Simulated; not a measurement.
Input

```
crystal:
  lattice:
    - [-2.216095, 2.216095, 5.05065253]
    - [2.216095, -2.216095, 5.05065253]
    - [2.216095, 2.216095, -5.05065253]
  atoms:
    - { symbol: La, position: [0.5786844200109724, 0.5786844200109724, 0.0] }
    - { symbol: Ge, position: [0.3419251502142041, 0.8419251502142041, 0.5] }
    - { symbol: Ge, position: [0.8419251502142041, 0.3419251502142041, 0.5] }
    - { symbol: Ge, position: [0.0003786203839288861, 0.0003786203839288861, 0.0] }
    - { symbol: Rh, position: [0.2388792305219223, 0.2388792305219223, 0.0] }
kpoints:
  mp_grid:
    kspacing: 0.25
hamiltonian:
  xc: lda
scf:
  occupations:
    method: cold
    width: 0.1
output:
  write_density: true
  volumetric_format: npy
  elf: true
  bader: true
  dos:
    de: 0.1
    projected: true
  efg: {}
  eigenvalues: true
```

Launched as:

```sh
python run_report.py
```

Below, planes, directions and counts refer to the conventional cell (a = 4.43 Å, b = 4.43 Å, c = 10.10 Å, α = 90.00°, β = 90.00°, γ = 90.00°).

Space group I4mm; a structure from a database of computed crystals, not necessarily the ambient phase; computed without spin polarisation.

Computed with DFT LDA, plane waves, PAW.

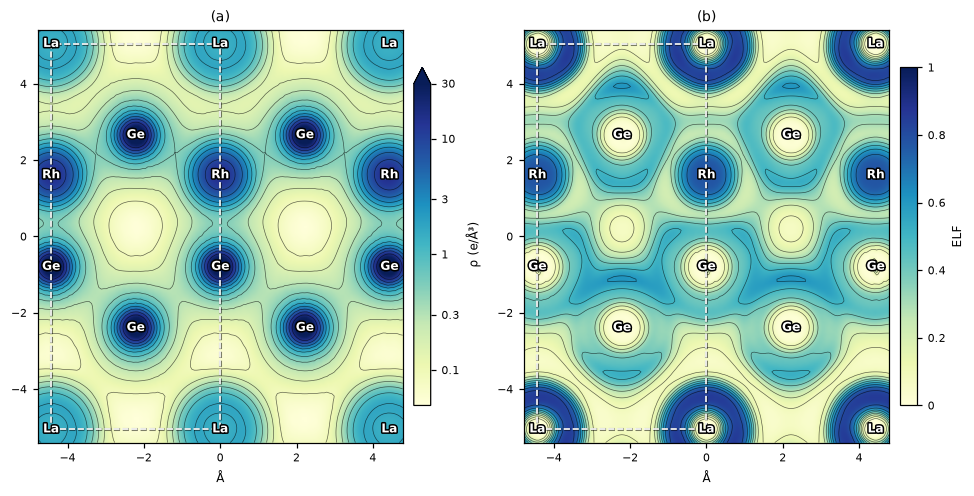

LaGe3Rh. (a) valence charge density (pseudo); (b) ELF on the (010) plane of the conventional cell.

In a PAW calculation such maps are meaningful between the atoms, not at the nuclei.

Question: Interpret the plot.

Answer: The section cuts through La, Ge and Rh sites. Ge–Rh (2.41 Å): the density is about 0.55 e/Å³ at the midpoint; the ELF is about 0.35 at the midpoint. Ge–Ge (2.73 Å): the density is about 0.3 e/Å³ at the midpoint; the ELF reaches about 0.55 near the midpoint. La–Ge (3.26 Å): ρ is about 0.15 e/Å³ halfway; the ELF is about 0.15 at the midpoint; no localised pair shows between them. La–Ge (3.46 Å): ρ is about 0.11 e/Å³ halfway; the ELF is about 0.10 at the midpoint: no localised pair shows between them. Between the atoms the lowest density in this plane is 0.05 e/Å³. The features right at La and Rh lie inside the PAW spheres, where the map follows smoothed inner orbitals and isn't to be read closely.

The run behind this (5 atoms in its input) took 75 s on one thread of Arm Neoverse V2. The host was shared, so the time is rough. The program was a development build.
